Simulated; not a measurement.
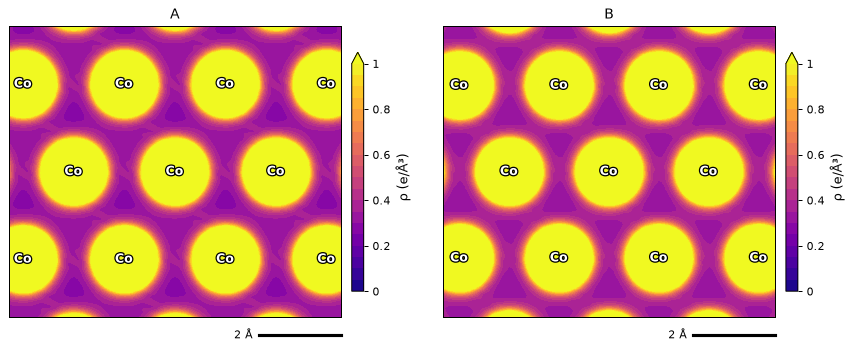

Co. The valence electron density of two cells that differ in size, on the (001) plane of each (indices in the axes of the calculation cell), at one length scale and on one colour scale: A has 10.7 Å³ an atom and B 10.2.

Space group P-3m1; a cell that goes back to a database of computed crystals (as listed there, or changed since), not necessarily the ambient phase; spin-polarised.

Method: Kohn-Sham DFT of a periodic cell, HSE06, built-in PAW.

### What does the compression do to the bonding and the properties?

From the larger cell to the smaller, one Co–Co contact goes from 2.47 to 2.44 Å, and the density at its midpoint from 0.36 to 0.38 e/Å³; the pressure goes from 13 to 21 GPa.

Run times: of two timed runs behind this (HSE06 single point), the shorter took 41 s of wall time and the longer 57 s, on one NVIDIA H100 GPU, with 2 threads of AMD EPYC 7R13 (Zen 3). Shared hosts; development build.
